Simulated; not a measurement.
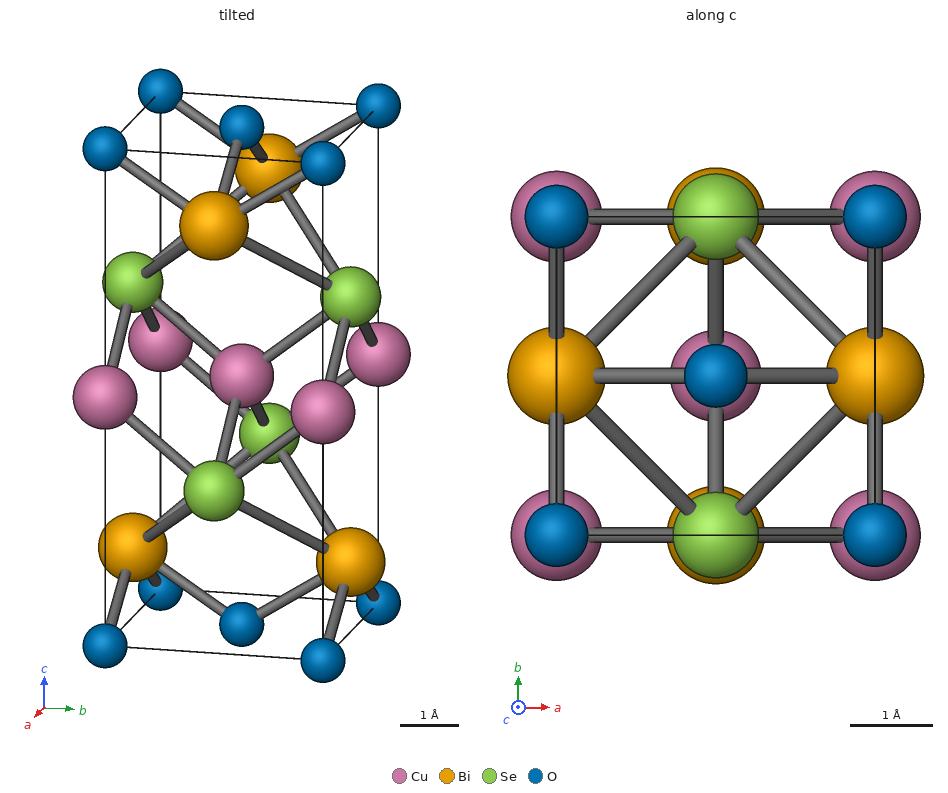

The image is a ball-and-stick drawing of a crystal, viewed slightly off an axis and along the c axis. The parallelepiped is the conventional unit cell.

CuBiSeO, space group P4/nmm (No. 129), a = 3.903 Å, b = 3.903 Å, c = 8.946 Å, α = 90.00°, β = 90.00°, γ = 90.00°. Its origin is a structure listed in the Materials Project. Earlier steps of the study may have refined or changed the cell and positions. The program was used for an electronic-structure calculation on it.

This one geometry was computed with an electronic-structure code (DFT, plane waves, PAW) at six levels of theory: HSE06, PBE0, r2SCAN, LDA, r2SCANh and PBE.

**Which level gives the highest pressure at this volume, and what does that say about its equilibrium volume?**

Highest: PBE (4.3 GPa), which points to the largest equilibrium volume. Lowest, with the smallest volume: LDA (-3.9 GPa). Levels within 0.5 GPa of each other can't be told apart.

**How does the band gap change with the level of theory?**

LDA: a gap of 0.17 eV, indirect; PBE: a gap of 0.32 eV, indirect; r2SCAN: a gap of 0.61 eV, indirect; r2SCANh: a gap of 1.15 eV, indirect; HSE06: a gap of 1.18 eV, indirect; PBE0: a gap of 1.78 eV, indirect.

**Collect the results in a table.**

| level | cutoff (eV) | k-mesh of the run's cell | gap (eV) | pressure (GPa) |
| --- | --- | --- | --- | --- |
| HSE06 | 420 | 4×4×2 | 1.18 | 1.1 |
| PBE0 | 420 | 4×4×2 | 1.78 | 1.1 |
| r2SCAN | 500 | 6×6×4 | 0.61 | 1.4 |
| LDA | 420 | 6×6×4 | 0.17 | -3.9 |
| r2SCANh | 500 | 4×4×2 | 1.15 | 0.7 |
| PBE | 420 | 6×6×4 | 0.32 | 4.3 |

Gaps are taken on the k-mesh, the band path or extra points of each run.

Wall time of the runs with 8 atoms in the input: LDA single point, 7.2 s; PBE band structure, 11 s; r2SCAN single point, 14 s; HSE06 single point, 1.8 min; PBE0 single point, 1.8 min; r2SCANh single point, 2.2 min. They ran on 4 threads of Arm Neoverse V1. Launch command: `dft run input.yaml --threads 4 --pin off --max-ram 7372MiB --backend cpu --events-out ev --progress --plain --runs-dir out`. Each time covers all that its run computed. The hosts were shared, so the times are rough. The program was a development build.
